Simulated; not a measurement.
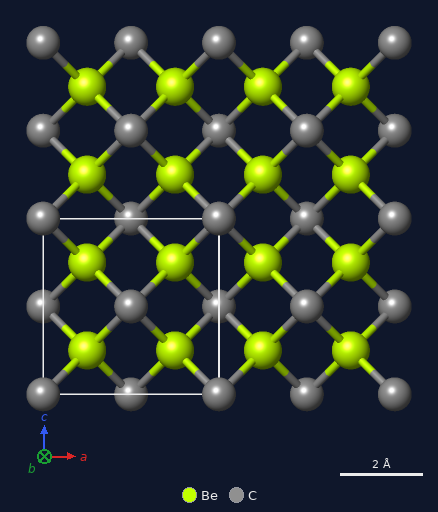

This is the input geometry for a relaxation of solid Be2C (set up in Fm-3m). Style: ball-and-stick. Shown: the conventional cell (4 times the calculation's cell), repeated 2 × 1 × 2 with one cell outlined, along the b axis. Lengths and directions refer to the drawn axes.

Method: DFT PBEsol, scalar-relativistic, plane waves, PAW.

Input file:
```yaml
crystal:
  lattice:
    - [0.0, 2.165, 2.165]
    - [2.165, 0.0, 2.165]
    - [2.165, 2.165, 0.0]
  atoms:
    - { symbol: Be, position: [0.25, 0.25, 0.25] }
    - { symbol: Be, position: [0.75, 0.75, 0.75] }
    - { symbol: C, position: [0.0, 0.0, 0.0] }
basis:
  ecutwfc: 420
kpoints:
  mp_grid: { grid: [12, 12, 12] }
hamiltonian:
  xc: pbesol
scf:
  occupations: { method: gaussian, width: 0.02 }
output:
  forces: true
  stress: true
  eigenvalues: true
relax:
  adjacent_minimum: "off"
  f_tol: 0.005
  max_steps: 80
  cell: { stress_tol: 0.05 }
```

Question: Where does the relaxation end?

Answer: No atom moves by more than 0.005 Å relative to the cell. Cell: a = b = c 4.330 → 4.311 Å (−0.4 %). Volume −1.3 %. Among the contacts that change: Be1–C3 1.875 → 1.867 Å. The space group stays Fm-3m (No. 225). Over 2 accepted moves (3 points after the start) the energy falls by 0.8 meV per atom. All forces vanish by symmetry, so only the cell relaxes. The pressure goes from −2.70 to −0.01 GPa. At 1 point the geometry stayed and the basis and grid were re-selected for the new cell (energy shift of 0.2 meV per atom at most each time).

Cost: the PBEsol cell relaxation behind this (3 atoms in its input) took 2.3 s of wall time on one thread (processor not recorded). The program was a development build.
